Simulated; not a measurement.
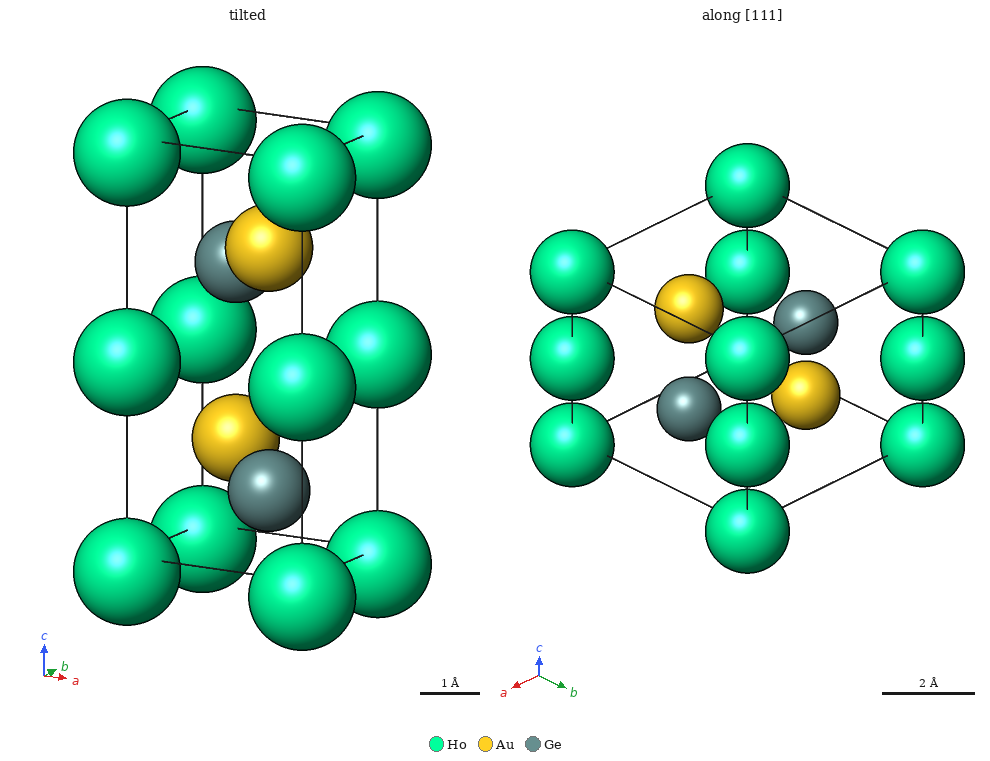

A spheres-only rendering, viewed slightly off an axis and along [111]. The wireframe shows the conventional unit cell. Cell: a = 4.401 Å, b = 4.401 Å, c = 7.233 Å, α = 90.00°, β = 90.00°, γ = 120.00°.

The structure is one of HoGeAu. The lattice is primitive hexagonal and the space group P6_3mc (No. 186). There are 6 atoms in the cell: 2 Ho, 2 Ge, 2 Au. Ho is linked to six Au and six Ge (about 3.0 to 3.3 Å to Au, 3.0 to 3.3 Å to Ge). Each Au is bonded to six Ho and four Ge (about 3.0 to 3.3 Å to Ho, 2.6 to 3.0 Å to Ge). Each Ge atom is coordinated by six Ho and four Au (about 3.0 to 3.3 Å to Ho, 2.6 to 3.0 Å to Au).

Starting structure: a structure as deposited in the Crystallography Open Database. Earlier steps of the study may have refined or changed the cell and positions. It was run through an electronic-structure code as a DFT input.

At this level of theory the cell isn't at rest (compressed, at 6 GPa), so its distances can differ from those at equilibrium, the more so the softer the solid.

The run behind this (6 atoms in its input) took 9.1 min (wall time) on 2 threads (processor not recorded). The program was a development build.
